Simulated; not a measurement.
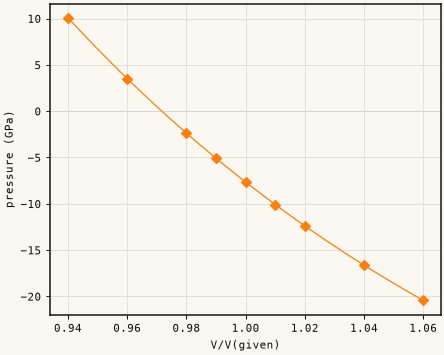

The picture above shows the pressure against V/V(given).

How it was computed, with an electronic-structure code: periodic Kohn-Sham DFT of a crystal at fixed atoms, scaled to the stated factor times the given cell; pressure positive in compression, energy less spherical unpolarised free atoms. Level: LDA.

For which of these solids was it computed?
A. SnTe, Fm-3m (No. 225), 31.4 Å³/atom
B. YN, Fm-3m (No. 225), 14.5 Å³/atom
C. ZrN, Fm-3m (No. 225), 11.9 Å³/atom

C, ZrN: pressure from −20.4 GPa to 10.1 GPa. The others give: SnTe, pressure from −3.235 GPa to 1.335 GPa; YN, pressure from −14.0 GPa to 5.1 GPa.

For SnTe, limits of the calculation: no spin-orbit coupling on heavy atoms.

For YN, limits of the calculation: PAW files made with PBE; small gap, it may come from the mesh.

Cost: 25 timed runs behind this (inputs of 2 atoms) took 1.2 to 11 s of wall time each (median 4.5 s), on one thread of Intel Xeon 6975P-C (Granite Rapids) or Intel Xeon Platinum 8259CL (Skylake/Cascade Lake). The hosts were shared with other jobs. The program was a development build.
